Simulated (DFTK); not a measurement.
# Au (Im-3m) in DFTK: further runs

The runs below take Au through relaxation of cell and atoms, with PBE.

Program: DFTK 0.8.2. These are calculated values, not measurements. Logs are shortened: lines on timing, memory, paths and dates and some standing lists are left out, and cuts for length are marked.

### Step 1. Starting point

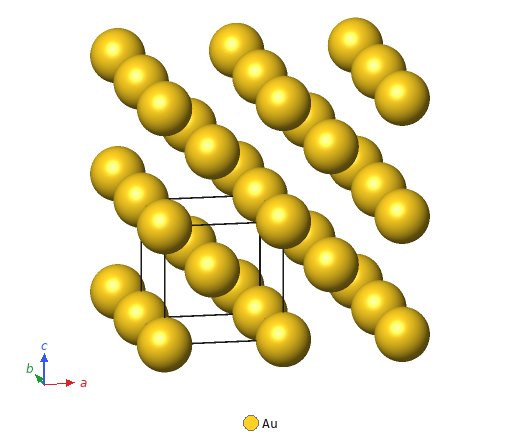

The structure, seen slightly off an axis (gold amber).

This isn't the form of Au at room conditions, which is fcc.

### Step 2. Relaxation of cell and atoms, PBE

Input file run.jl:

```julia
using DFTK
using PseudoPotentialData
using Unitful, UnitfulAtomic
using LinearAlgebra, Printf
include("save.jl")
disable_threading()

# lattice vectors are the columns
lattice = austrip(1u"Å") * [     -1.657269       1.657269       1.657269;
                 1.657269      -1.657269       1.657269;
                 1.657269       1.657269      -1.657269]
symbols   = [:Au]
positions = [[0.0, 0.0, 0.0]]
pseudopotentials = PseudoFamily("dojo.nc.sr.pbe.v0_4_1.standard.upf")
elements = Dict(s => ElementPsp(s, pseudopotentials) for s in unique(symbols))
atoms    = [elements[s] for s in symbols]

build_model(lattice, positions; symmetries=true) =
    model_DFT(lattice, atoms, positions;
              functionals=PBE(),
              temperature=austrip(0.05u"eV"),
              smearing=Smearing.FermiDirac(),
              kinetic_blowup=BlowupCHV(),
              symmetries)
Ecut  = 44.0  # hartree
kgrid = [8, 8, 8]
tol   = 1e-6
to_GPa = ustrip(uconvert(u"GPa", 1u"hartree/bohr^3"))

model0 = build_model(lattice, positions)
model  = model0
basis0 = PlaneWaveBasis(model; Ecut, kgrid)
display(basis0)
results["steps"] = []
previous = Ref{Any}(nothing)
n = 1
w = 3sqrt(n)  # weight of the strain variables
unpack(x) = (DFTK.voigt_strain_to_full(x[3n+1:end] / w) * lattice, [lattice \ x[3i-2:3i] for i in 1:n])

function energy_gradient(x)
    cell, pos = unpack(x)
    model = build_model(cell, pos; symmetries=model0.symmetries)
    basis = PlaneWaveBasis(model; Ecut, kgrid, basis0.fft_size)
    ρ0 = isnothing(previous[]) ? guess_density(basis) : previous[].ρ * previous[].basis.dvol / basis.dvol
    scfres = self_consistent_field(basis;
                                   tol,
                                   ρ=ρ0,
                                   nbandsalg=AdaptiveBands(model; n_bands_converge=14),
                                   callback=identity)
    previous[] = scfres
    forces = compute_forces_cart(scfres)
    G = -vcat([lattice' \ (cell' * f) for f in forces]...)
    stress = compute_stresses_cart(scfres)
    σ = stress / DFTK.voigt_strain_to_full(x[3n+1:end] / w)'
    G = vcat(G, model.unit_cell_volume * DFTK.full_stress_to_voigt((σ + σ') / 2) / w)
    @printf "step %3d  F = %.8f Ha  max force = %.5f eV/Å  p = %8.4f GPa  V = %.4f Å^3  SCF %d\n" length(results["steps"]) scfres.energies.total ustrip(auconvert(u"eV/Å", maximum(norm, forces))) (-tr(stress) / 3 * to_GPa) ustrip(auconvert(u"Å^3", model.unit_cell_volume)) scfres.n_iter
    push!(results["steps"], Dict("total" => scfres.energies.total, "cell" => rows(eachcol(cell)), "frac" => rows(pos), "forces" => rows(forces), "n_iter" => scfres.n_iter, "stress" => rows(eachrow(stress))))
    scfres.energies.total, G
end

x0 = vcat([lattice * p for p in positions]..., zeros(6))
gtol = 2e-4
function bfgs(x; maxsteps, maxmove=0.3)
    H = Matrix(0.3I, length(x), length(x))  # start Hessian, hartree/bohr^2
    _, g = energy_gradient(x)
    for step in 1:maxsteps
        maximum(abs, g) < gtol && return x, true
        λ, V = eigen(Symmetric(H))
        dx = -V * ((V' * g) ./ abs.(λ))
        dx *= min(1, maxmove / maximum(abs, dx))
        x += dx
        _, gnew = energy_gradient(x)
        dg, Hdx = gnew - g, H * dx
        H += dg * dg' / dot(dg, dx) - Hdx * Hdx' / dot(dx, Hdx)
        g = gnew
    end
    x, maximum(abs, g) < gtol
end
x, relaxed = bfgs(x0; maxsteps=30)
println(relaxed ? "Gradient converged" : "Stopped without reaching the gradient tolerance")
scfres = previous[]
cell, pos = unpack(x)
println("Final lattice vectors (Å)")
display(round.(ustrip.(auconvert.(u"Å", cell')); digits=6))
println("Final reduced positions")
foreach((s, p) -> println(s, "  ", round.(p; digits=6)), symbols, pos)
results["relaxed"] = relaxed
display(scfres.energies)
@printf "Fermi level: %.6f eV\n" ustrip(auconvert(u"eV", something(scfres.εF, NaN)))
forces = compute_forces_cart(scfres)
println("Forces (eV/Å)")
for (s, f) in zip(symbols, forces)
    @printf "%-3s %12.6f %12.6f %12.6f\n" s ustrip.(auconvert.(u"eV/Å", f))...
end
stress = compute_stresses_cart(scfres)
println("Stress (GPa)")
display(round.(stress * to_GPa; digits=4))
println("Levels at the first k-point (eV): ", round.(ustrip.(auconvert.(u"eV", scfres.eigenvalues[1][1:scfres.n_bands_converge])); digits=4))
save_scf!(scfres; forces, stress)
```

Potentials or basis: dojo.nc.sr.pbe.v0_4_1.standard.upf (PBE).

Launch:

```
$ julia --threads=1 run.jl  # save.jl only writes the numbers to a file and isn't shown; printed stress counts tension as positive; times include loading and compiling
```

Output:

```text
PlaneWaveBasis discretization:

    Ecut                 : 44.0 Ha
    fft_size             : (36, 36, 36), 46656 total points
    kgrid                : MonkhorstPack([8, 8, 8])
    num.   red. kpoints  : 512
    num. irred. kpoints  : 29

    Discretized Model(gga_x_pbe+gga_c_pbe, 3D):
        lattice (in Bohr)    : [-3.13178  , 3.13178   , 3.13178   ]
                               [3.13178   , -3.13178  , 3.13178   ]
                               [3.13178   , 3.13178   , -3.13178  ]
        unit cell volume     : 122.87 Bohr³

        atoms                : Au
        pseudopot. family    : PseudoFamily("dojo.nc.sr.pbe.v0_4_1.standard.upf")

        num. electrons       : 19
        spin polarization    : none
        temperature          : 0.0018375 Ha
        smearing             : DFTK.Smearing.FermiDirac()

        terms                : Kinetic(, blowup=BlowupCHV())
                               AtomicLocal()
                               AtomicNonlocal()
                               Ewald(nothing)
                               PspCorrection()
                               Hartree()
                               Xc(gga_x_pbe, gga_c_pbe)
                               Entropy()
step   0  F = -148.19746220 Ha  max force = 0.00000 eV/Å  p =  -1.8102 GPa  V = 18.2070 Å^3  SCF 8
step   1  F = -148.19750662 Ha  max force = 0.00000 eV/Å  p =  -0.7203 GPa  V = 18.0545 Å^3  SCF 7
step   2  F = -148.19751457 Ha  max force = 0.00000 eV/Å  p =   0.0266 GPa  V = 17.9551 Å^3  SCF 7
Gradient converged
Final lattice vectors (Å)
3×3 Matrix{Float64}:
 -1.64959   1.64959   1.64959
  1.64959  -1.64959   1.64959
  1.64959   1.64959  -1.64959
Final reduced positions
Au  [-0.0, -0.0, -0.0]
Energy breakdown (in Ha):
    Kinetic             42.5151805
    AtomicLocal         -93.8972453
    AtomicNonlocal      2.5103326
    Ewald               -105.3615391
    PspCorrection       5.0545734
    Hartree             27.0310620
    Xc                  -26.0495390
    Entropy             -0.0003398

    total               -148.197514569705
Fermi level: 12.233842 eV
Forces (eV/Å)
Au      0.000000     0.000000     0.000000
Stress (GPa)
3×3 StaticArraysCore.SMatrix{3, 3, Float64, 9} with indices SOneTo(3)×SOneTo(3):
 -0.0266  -0.0     -0.0
 -0.0     -0.0266   0.0
 -0.0      0.0     -0.0266
Levels at the first k-point (eV): [-93.4442, -44.7049, -44.7049, -44.7049, 2.7208, 7.4376, 7.4376, 7.4376, 9.2222, 9.2222, 28.5041, 28.5041, 28.5041, 35.4393]
```

Run time: 82 s. Hardware: 1 thread of AMD EPYC 9R45 (Zen 5), shared host; peak memory 1.7 GiB.

What came out:

```yaml
Free_energy: -4032.6598 eV
Relaxed_volume: 17.96 Å³/atom
Relaxed_cell: a = 2.857 Å, b = 2.857 Å, c = 2.857 Å, α = 109.47°, β = 109.47°, γ = 109.47°
Space_group_after_relaxing_to_0.05_Å: Im-3m (No. 229)
Energy_gained_by_relaxing: 1.4 meV/atom
Ionic_steps: 3
Pressure_after_relaxing: 0.0 GPa
Band_gap_on_the_k_mesh: none (metal or under the smearing width)
```

The path:
```tsv
step	energy change (eV)	largest force (eV/Å)	pressure (GPa)	volume (Å³)
1	0.0000	0.0000	-1.81	18.21
2	-0.0012	0.0000	-0.72	18.05
3	-0.0014	0.0000	0.03	17.96
```

Final structure:
```
CELL_PARAMETERS angstrom
-1.64959 1.64959 1.64959
1.64959 -1.64959 1.64959
1.64959 1.64959 -1.64959
ATOMIC_POSITIONS crystal
Au 0.00000 0.00000 0.00000
```

Levels at points of the mesh, in eV from the Fermi level:
| k point | band 6 | band 7 | band 8 | band 9 | band 10 | band 11 | band 12 | band 13 |
| --- | --- | --- | --- | --- | --- | --- | --- | --- |
| (0.00, 0.00, 0.00) | -4.80 | -4.80 | -4.80 | -3.01 | -3.01 | 16.27 | 16.27 | 16.27 |
| (-0.50, 0.00, 0.00) | -5.80 | -3.15 | -2.83 | -1.61 | -0.61 | 3.08 | 12.15 | 13.37 |
| (-0.50, -0.50, -0.50) | -6.58 | -1.96 | -1.96 | -1.96 | 6.06 | 6.06 | 6.06 | 8.93 |

The run has no spin-orbit coupling, so splittings on Au are missing.

### Step 3. Relaxation of cell and atoms, PBE, target pressure 5 GPa, at which the enthalpy is minimised

Changes to run.jl since step 2:

```diff
@@ -37,2 +37,3 @@
 w = 3sqrt(n)  # weight of the strain variables
+pressure = 5.0 / to_GPa  # target
 unpack(x) = (DFTK.voigt_strain_to_full(x[3n+1:end] / w) * lattice, [lattice \ x[3i-2:3i] for i in 1:n])
@@ -53,3 +54,3 @@
     stress = compute_stresses_cart(scfres)
-    σ = stress / DFTK.voigt_strain_to_full(x[3n+1:end] / w)'
+    σ = (stress + pressure * I) / DFTK.voigt_strain_to_full(x[3n+1:end] / w)'
     G = vcat(G, model.unit_cell_volume * DFTK.full_stress_to_voigt((σ + σ') / 2) / w)
@@ -57,3 +58,3 @@
     push!(results["steps"], Dict("total" => scfres.energies.total, "cell" => rows(eachcol(cell)), "frac" => rows(pos), "forces" => rows(forces), "n_iter" => scfres.n_iter, "stress" => rows(eachrow(stress))))
-    scfres.energies.total, G
+    scfres.energies.total + pressure * model.unit_cell_volume, G
 end
```

Potentials or basis: dojo.nc.sr.pbe.v0_4_1.standard.upf (PBE).

Launch:

```
$ julia --threads=1 run.jl  # save.jl only writes the numbers to a file and isn't shown; printed stress counts tension as positive; times include loading and compiling
```

Output:

```text
PlaneWaveBasis discretization:

    Ecut                 : 44.0 Ha
    fft_size             : (36, 36, 36), 46656 total points
    kgrid                : MonkhorstPack([8, 8, 8])
    num.   red. kpoints  : 512
    num. irred. kpoints  : 29

    Discretized Model(gga_x_pbe+gga_c_pbe, 3D):
        lattice (in Bohr)    : [-3.13178  , 3.13178   , 3.13178   ]
                               [3.13178   , -3.13178  , 3.13178   ]
                               [3.13178   , 3.13178   , -3.13178  ]
        unit cell volume     : 122.87 Bohr³

        atoms                : Au
        pseudopot. family    : PseudoFamily("dojo.nc.sr.pbe.v0_4_1.standard.upf")

        num. electrons       : 19
        spin polarization    : none
        temperature          : 0.0018375 Ha
        smearing             : DFTK.Smearing.FermiDirac()

        terms                : Kinetic(, blowup=BlowupCHV())
                               AtomicLocal()
                               AtomicNonlocal()
                               Ewald(nothing)
                               PspCorrection()
                               Hartree()
                               Xc(gga_x_pbe, gga_c_pbe)
                               Entropy()
step   0  F = -148.19746220 Ha  max force = 0.00000 eV/Å  p =  -1.8102 GPa  V = 18.2070 Å^3  SCF 8
step   1  F = -148.19742040 Ha  max force = 0.00000 eV/Å  p =   2.6139 GPa  V = 17.6377 Å^3  SCF 8
step   2  F = -148.19715682 Ha  max force = 0.00000 eV/Å  p =   5.2952 GPa  V = 17.3452 Å^3  SCF 8
step   3  F = -148.19719424 Ha  max force = 0.00001 eV/Å  p =   4.9895 GPa  V = 17.3770 Å^3  SCF 7
Gradient converged
Final lattice vectors (Å)
3×3 Matrix{Float64}:
 -1.63169   1.63169   1.63169
  1.63169  -1.63169   1.63169
  1.63169   1.63169  -1.63169
Final reduced positions
Au  [0.0, 0.0, 0.0]
Energy breakdown (in Ha):
    Kinetic             42.5348306
    AtomicLocal         -92.2843840
    AtomicNonlocal      2.5136413
    Ewald               -106.5173451
    PspCorrection       5.2227495
    Hartree             26.3950395
    Xc                  -26.0613874
    Entropy             -0.0003386

    total               -148.197194241725
Fermi level: 12.884297 eV
Forces (eV/Å)
Au     -0.000004    -0.000007    -0.000004
Stress (GPa)
3×3 StaticArraysCore.SMatrix{3, 3, Float64, 9} with indices SOneTo(3)×SOneTo(3):
 -4.9895   0.0      0.0
  0.0     -4.9895   0.0
  0.0      0.0     -4.9895
Levels at the first k-point (eV): [-92.9269, -44.1784, -44.1784, -44.1784, 3.0207, 7.8959, 7.8959, 7.8959, 9.7777, 9.7777, 29.1498, 29.1498, 29.1498, 36.6584]
```

Run time: 1.7 min. Hardware: 1 thread of AMD EPYC 9R45 (Zen 5), shared host; peak memory 1.7 GiB.

What came out:

```yaml
Free_energy: -4032.6511 eV
Relaxed_volume: 17.38 Å³/atom
Relaxed_cell: a = 2.826 Å, b = 2.826 Å, c = 2.826 Å, α = 109.47°, β = 109.47°, γ = 109.47°
Space_group_after_relaxing_to_0.05_Å: Im-3m (No. 229)
Pressure_after_relaxing: 5.0 GPa
Band_gap_on_the_k_mesh: none (metal or under the smearing width)
```

The path:
```csv
step,energy change (eV),largest force (eV/Å),pressure (GPa),volume (Å³)
1,0.0000,0.0000,-1.81,18.21
2,0.0011,0.0000,2.61,17.64
3,0.0083,0.0000,5.30,17.35
4,0.0073,0.0000,4.99,17.38
```

Final structure:
```
CELL_PARAMETERS angstrom
-1.63169 1.63169 1.63169
1.63169 -1.63169 1.63169
1.63169 1.63169 -1.63169
ATOMIC_POSITIONS crystal
Au 0.00000 0.00000 0.00000
```

The run has no spin-orbit coupling, so splittings on Au are missing.

### Step 4. Relaxation of cell and atoms, PBE, target pressure 10 GPa, at which the enthalpy is minimised

Changes to run.jl since step 3:

```diff
@@ -37,3 +37,3 @@
 w = 3sqrt(n)  # weight of the strain variables
-pressure = 5.0 / to_GPa  # target
+pressure = 10.0 / to_GPa  # target
 unpack(x) = (DFTK.voigt_strain_to_full(x[3n+1:end] / w) * lattice, [lattice \ x[3i-2:3i] for i in 1:n])
```

Launch:

```
$ julia --threads=1 run.jl  # save.jl only writes the numbers to a file and isn't shown; printed stress counts tension as positive; times include loading and compiling
```

It took 1.7 min on 1 thread of AMD EPYC 9R45 (Zen 5), shared host; peak memory 1.7 GiB.

Results (log left out):

| Quantity | Value |
| --- | --- |
| Free energy | -4032.6292 eV |
| Relaxed volume | 16.90 Å³/atom |
| Relaxed cell | a = 2.800 Å, b = 2.800 Å, c = 2.800 Å, α = 109.47°, β = 109.47°, γ = 109.47° |
| Space group after relaxing (to 0.05 Å) | Im-3m (No. 229) |
| Pressure after relaxing | 10.0 GPa |
| Band gap on the k mesh | none (metal or under the smearing width) |

Step by step:
```
step  energy change (eV)  largest force (eV/Å)  pressure (GPa)  volume (Å³)
   1              0.0000                0.0000           -1.81        18.21
   2              0.0126                0.0000            6.47        17.23
   3              0.0332                0.0000           10.70        16.84
   4              0.0292                0.0000            9.97        16.90
```

Final structure:
```
CELL_PARAMETERS angstrom
-1.61673 1.61673 1.61673
1.61673 -1.61673 1.61673
1.61673 1.61673 -1.61673
ATOMIC_POSITIONS crystal
Au 0.00000 0.00000 0.00000
```

Levels at points of the mesh, in eV from the Fermi level:
| k point | band 5 | band 6 | band 7 | band 8 | band 9 | band 10 | band 11 | band 12 | band 13 | band 14 |
| --- | --- | --- | --- | --- | --- | --- | --- | --- | --- | --- |
| (0.00, 0.00, 0.00) | -10.17 | -5.16 | -5.16 | -5.16 | -3.19 | -3.19 | 16.25 | 16.25 | 16.25 | 24.26 |
| (-0.50, 0.00, 0.00) | -7.56 | -6.27 | -3.34 | -2.98 | -1.61 | -0.90 | 3.40 | 12.16 | 13.78 | 21.70 |
| (-0.50, -0.50, -0.50) | -7.15 | -7.15 | -2.01 | -2.01 | -2.01 | 6.10 | 6.10 | 6.10 | 9.62 | 15.84 |

The run has no spin-orbit coupling, so splittings on Au are missing.

### Step 5. Relaxation of cell and atoms, PBE, target pressure 20 GPa, at which the enthalpy is minimised

Changes to run.jl since step 4:

```diff
@@ -37,3 +37,3 @@
 w = 3sqrt(n)  # weight of the strain variables
-pressure = 10.0 / to_GPa  # target
+pressure = 20.0 / to_GPa  # target
 unpack(x) = (DFTK.voigt_strain_to_full(x[3n+1:end] / w) * lattice, [lattice \ x[3i-2:3i] for i in 1:n])
```

Potentials or basis: dojo.nc.sr.pbe.v0_4_1.standard.upf (PBE).

Launch:

```
$ julia --threads=1 run.jl  # save.jl only writes the numbers to a file and isn't shown; printed stress counts tension as positive; times include loading and compiling
```

Output:

```text
PlaneWaveBasis discretization:

    Ecut                 : 44.0 Ha
    fft_size             : (36, 36, 36), 46656 total points
    kgrid                : MonkhorstPack([8, 8, 8])
    num.   red. kpoints  : 512
    num. irred. kpoints  : 29

    Discretized Model(gga_x_pbe+gga_c_pbe, 3D):
        lattice (in Bohr)    : [-3.13178  , 3.13178   , 3.13178   ]
                               [3.13178   , -3.13178  , 3.13178   ]
                               [3.13178   , 3.13178   , -3.13178  ]
        unit cell volume     : 122.87 Bohr³

        atoms                : Au
        pseudopot. family    : PseudoFamily("dojo.nc.sr.pbe.v0_4_1.standard.upf")

        num. electrons       : 19
        spin polarization    : none
        temperature          : 0.0018375 Ha
        smearing             : DFTK.Smearing.FermiDirac()

        terms                : Kinetic(, blowup=BlowupCHV())
                               AtomicLocal()
                               AtomicNonlocal()
                               Ewald(nothing)
                               PspCorrection()
                               Hartree()
                               Xc(gga_x_pbe, gga_c_pbe)
                               Entropy()
step   0  F = -148.19746220 Ha  max force = 0.00000 eV/Å  p =  -1.8102 GPa  V = 18.2070 Å^3  SCF 8
step   1  F = -148.19497744 Ha  max force = 0.00000 eV/Å  p =  16.0090 GPa  V = 16.4259 Å^3  SCF 9
step   2  F = -148.19347915 Ha  max force = 0.00000 eV/Å  p =  21.2283 GPa  V = 16.0739 Å^3  SCF 8
step   3  F = -148.19386386 Ha  max force = 0.00000 eV/Å  p =  19.9575 GPa  V = 16.1554 Å^3  SCF 7
Gradient converged
Final lattice vectors (Å)
3×3 Matrix{Float64}:
 -1.59252   1.59252   1.59252
  1.59252  -1.59252   1.59252
  1.59252   1.59252  -1.59252
Final reduced positions
Au  [0.0, 0.0, 0.0]
Energy breakdown (in Ha):
    Kinetic             42.5943216
    AtomicLocal         -88.6952146
    AtomicNonlocal      2.5214897
    Ewald               -109.1371204
    PspCorrection       5.6176628
    Hartree             24.9971051
    Xc                  -26.0918136
    Entropy             -0.0002945

    total               -148.193863861914
Fermi level: 14.417773 eV
Forces (eV/Å)
Au     -0.000002    -0.000002    -0.000002
Stress (GPa)
3×3 StaticArraysCore.SMatrix{3, 3, Float64, 9} with indices SOneTo(3)×SOneTo(3):
 -19.9575   -0.0      -0.0
  -0.0     -19.9575   -0.0
  -0.0      -0.0     -19.9575
Levels at the first k-point (eV): [-91.702, -42.9302, -42.9302, -42.9302, 3.7343, 8.9714, 8.9714, 8.9714, 11.0857, 11.0857, 30.6358, 30.6358, 30.6358, 39.4955]
```

Wall time 1.7 min (1 thread of AMD EPYC 9R45 (Zen 5), shared host); peak memory 1.8 GiB.

What came out:

| Item | Value |
| --- | --- |
| Free energy | -4032.5605 eV |
| Relaxed volume | 16.16 Å³/atom |
| Relaxed cell | a = 2.758 Å, b = 2.758 Å, c = 2.758 Å, α = 109.47°, β = 109.47°, γ = 109.47° |
| Space group after relaxing (to 0.05 Å) | Im-3m (No. 229) |
| Pressure after relaxing | 20.0 GPa |
| Band gap on the k mesh | none (metal or under the smearing width) |

Step by step:
```csv
step,energy change (eV),largest force (eV/Å),pressure (GPa),volume (Å³)
1,0.0000,0.0000,-1.81,18.21
2,0.0676,0.0000,16.01,16.43
3,0.1084,0.0000,21.23,16.07
4,0.0979,0.0000,19.96,16.16
```

Final structure:
```yaml
crystal:
  lattice:
    - [-1.59252, 1.59252, 1.59252]
    - [1.59252, -1.59252, 1.59252]
    - [1.59252, 1.59252, -1.59252]
  atoms:
    - { symbol: Au, position: [0.00000, 0.00000, 0.00000] }
```

Levels at points of the mesh, in eV from the Fermi level:
| k point | band 6 | band 7 | band 8 | band 9 | band 10 | band 11 | band 12 | band 13 |
| --- | --- | --- | --- | --- | --- | --- | --- | --- |
| (0.00, 0.00, 0.00) | -5.45 | -5.45 | -5.45 | -3.33 | -3.33 | 16.22 | 16.22 | 16.22 |
| (-0.50, 0.00, 0.00) | -6.64 | -3.48 | -3.10 | -1.62 | -1.13 | 3.66 | 12.15 | 14.09 |
| (-0.50, -0.50, -0.50) | -7.61 | -2.05 | -2.05 | -2.05 | 6.12 | 6.12 | 6.12 | 10.17 |

Spin-orbit coupling is left out, which matters for the levels of Au.

[end of part 1 of 2]
